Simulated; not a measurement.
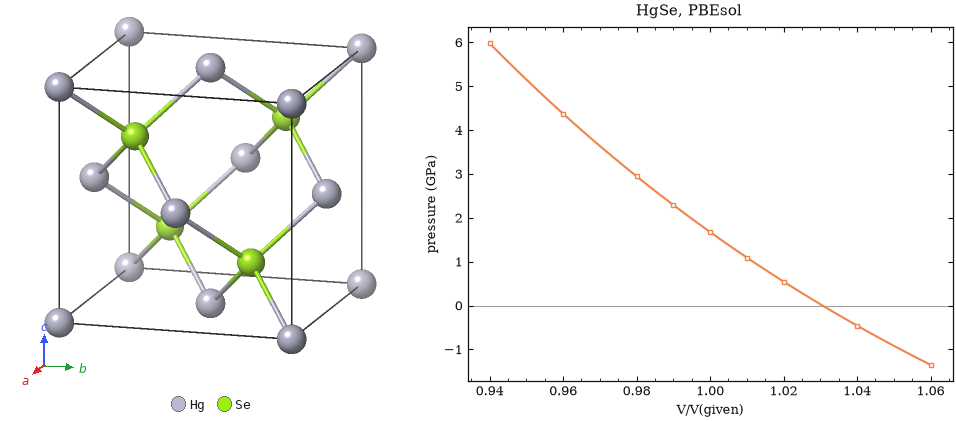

The figure shows the pressure against V/V(given) for HgSe, space group F-43m (No. 216). The conventional cell is drawn beside the plot.

Structure:
```
CELL_PARAMETERS angstrom
0.00000 3.03600 3.03600
3.03600 0.00000 3.03600
3.03600 3.03600 0.00000
ATOMIC_POSITIONS crystal
Hg 0.00000 0.00000 0.00000
Se 0.75000 0.75000 0.75000
```

Calculation: periodic Kohn-Sham DFT of a crystal at fixed atoms, scaled to the stated factor times the given cell; pressure positive in compression. Level: PBEsol, no spin-orbit coupling.

method frozen-core PAW; relativity scalar; k mesh 8×8×8; occupations Fermi–Dirac; smearing width 0.01 eV; wave cutoff 420 eV; PAW set soft_2.

V(given) is 27.98 Å³/atom.

> What does the pressure do across the range?

It falls from 5.977 GPa at V/V(given) 0.94 to −1.352 GPa at 1.06, and changes sign near 1.03.

> What does the calculation give for the volume at zero pressure from a fit of the pressures?

28.8 Å³/atom.

Note: PAW files made with PBE; no spin-orbit coupling on heavy atoms.

The computed values:

```csv
V/V(given),pressure (GPa)
0.94,5.977
0.96,4.372
0.98,2.945
0.99,2.292
1.00,1.676
1.01,1.094
1.02,0.546
1.04,-0.458
1.06,-1.352
```

Cost: 9 timed runs behind this (inputs of 2 atoms) took 5 to 24 s of wall time each (median 5.6 s), on one thread of Arm Neoverse V1. Launch command: `dft run input.yaml --threads 1 --pin off --max-ram 3072MiB --backend cpu --events-out ev --progress --plain --runs-dir out`. The hosts were shared, and the program was a development build.
